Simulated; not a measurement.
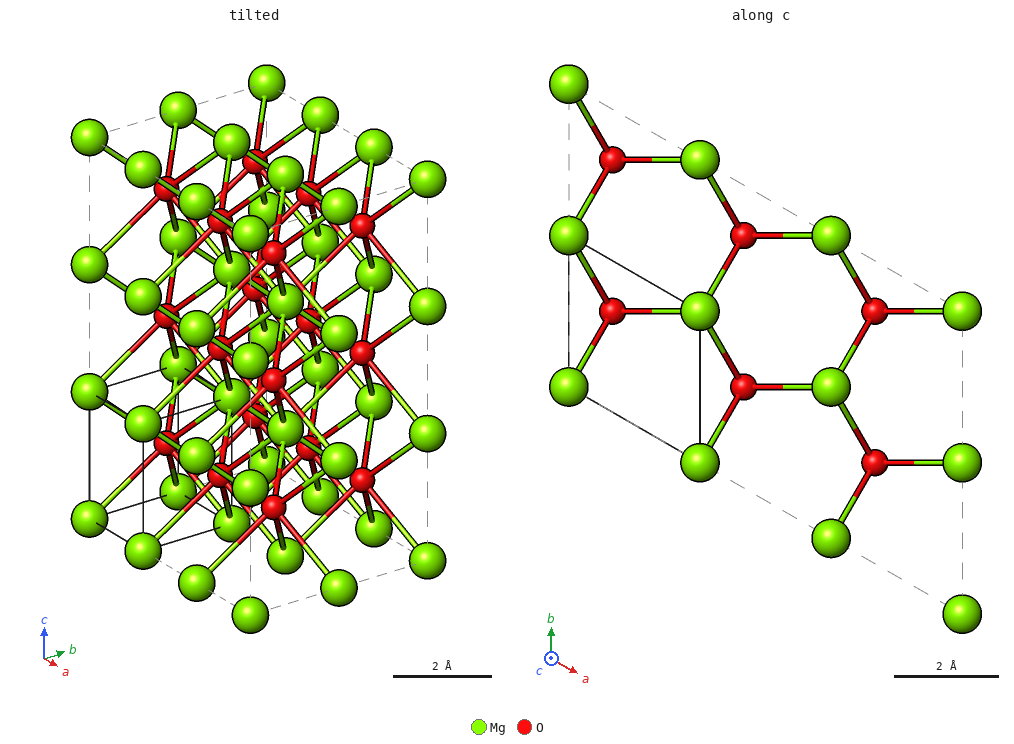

A ball-and-stick rendering, viewed slightly off an axis and along the c axis. The picture spans 3×2×3 cells, one conventional unit cell being drawn with solid lines.

MgO, space group P3m1 (No. 156), a = 2.94 Å, b = 2.94 Å, c = 2.68 Å, α = 90.00°, β = 90.00°, γ = 120.00°.

Computational set-up: DFT LDA, scalar-relativistic, plane waves, PAW, plane-wave cutoff 420 eV, a 9×9×8 grid in reciprocal space, Gaussian smearing of 0.05 eV, no spin polarisation.

Question: Predict the gap.

Answer: A semiconductor at this level, with a gap of 2.93 eV on the k-mesh (the true edges may lie between mesh points, so the gap can be somewhat smaller).

Question: State the hydrostatic pressure.

Answer: The computed pressure is -8.5 GPa (stretched: it would shrink). The stress isn't hydrostatic: its largest component is 9.1 GPa in size.

The initial geometry was a structure listed in the Materials Project. The cell was then strained or its atoms displaced on purpose. It was run through an electronic-structure code as a DFT input.

At this level of theory the cell isn't at rest (stretched, at -9 GPa), so its distances can differ from those at equilibrium, the more so the softer the solid.

The LDA single point behind this (2 atoms in its input) took 2.4 s of wall time on one thread (processor not recorded). The program was a development build.
